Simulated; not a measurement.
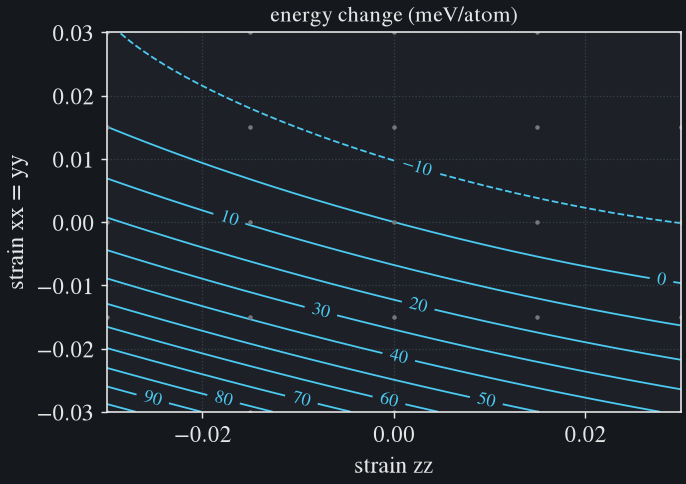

The picture above shows the map of the energy change over strain zz and strain xx = yy.

Calculation: biaxial strain in the xy plane and strain along z of a crystal, fractional coordinates fixed, by plane-wave density functional theory with PAW datasets, free energies less that of the undisturbed cell, pressure positive in compression. Level: PBE, no spin polarisation.

For which of these solids was it computed?
A. Ca, Fm-3m (No. 225), 43.6 Å³/atom
B. In, I4/mmm (No. 139), 26.2 Å³/atom
C. PbO, P4/nmm (No. 129), 19.8 Å³/atom

C, PbO: energy change from −17 meV/atom to 105 meV/atom. The others give: In, energy change from −8.26 meV/atom to 62.73 meV/atom; Ca, energy change from −2.36 meV/atom to 29.83 meV/atom.

For Ca, limits of the calculation: reference crystal is not relaxed.

For In, limits of the calculation: reference crystal is not relaxed.

For PbO, limits of the calculation: reference crystal is not relaxed.

Cost: 74 of the runs behind this (PBE single point) took 2.2 to 11 s of wall time each (median 7 s), on one thread of Arm Neoverse V1 or Arm Neoverse V2. The hosts were shared, so the times are rough. The program was a development build.
